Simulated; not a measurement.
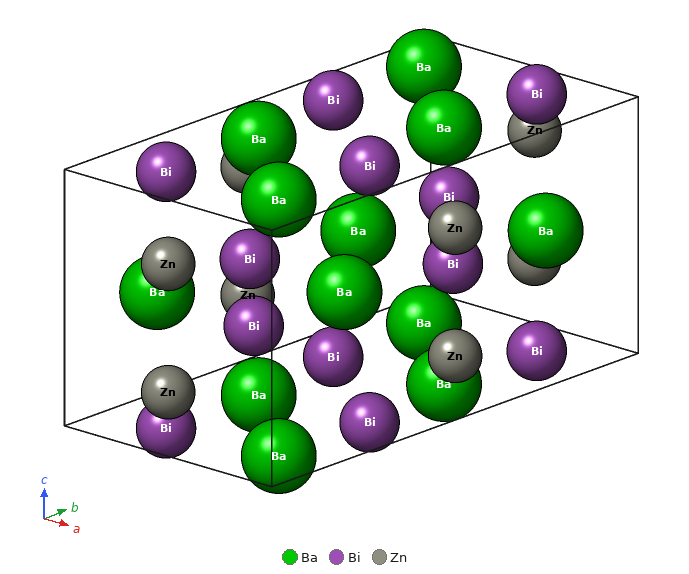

Crystal structure, spheres-only style, seen from a general direction. The wireframe shows the conventional unit cell. Cell: a = 7.311 Å, b = 14.385 Å, c = 7.119 Å, α = 90.00°, β = 90.00°, γ = 90.00°.

Describe the arrangement of the atoms.

- The material is Ba₂ZnBi₂.
- Space group: Ibam (No. 72). Lattice: body-centred orthorhombic.
- In the cell are 8 Ba, 4 Zn, 8 Bi, which makes 4 formula units.
- About every Ba there are six Bi and two Zn (about 3.6 to 3.7 Å to Bi, 3.4 Å to Zn). Bi is surrounded by six Ba and two Zn (about 3.6 to 3.7 Å to Ba, 2.9 Å to Zn). Around each Zn lie four Ba and four Bi in a distorted cubic arrangement (about 3.4 Å to Ba, 2.9 Å to Bi).

The structure is a measured structure from the Crystallography Open Database, scaled to 101.3 % of the listed volume; no relaxation was done. A calculation with the program used it as input.

Time and hardware: the run behind this (10 atoms in its input) took 2.4 min of wall time on one thread (processor not recorded). Command: `dft run input.yaml --threads 1 --pin off --max-ram 2560MiB --backend cpu --events-out ev --progress --plain --runs-dir out`. The program was a development build.
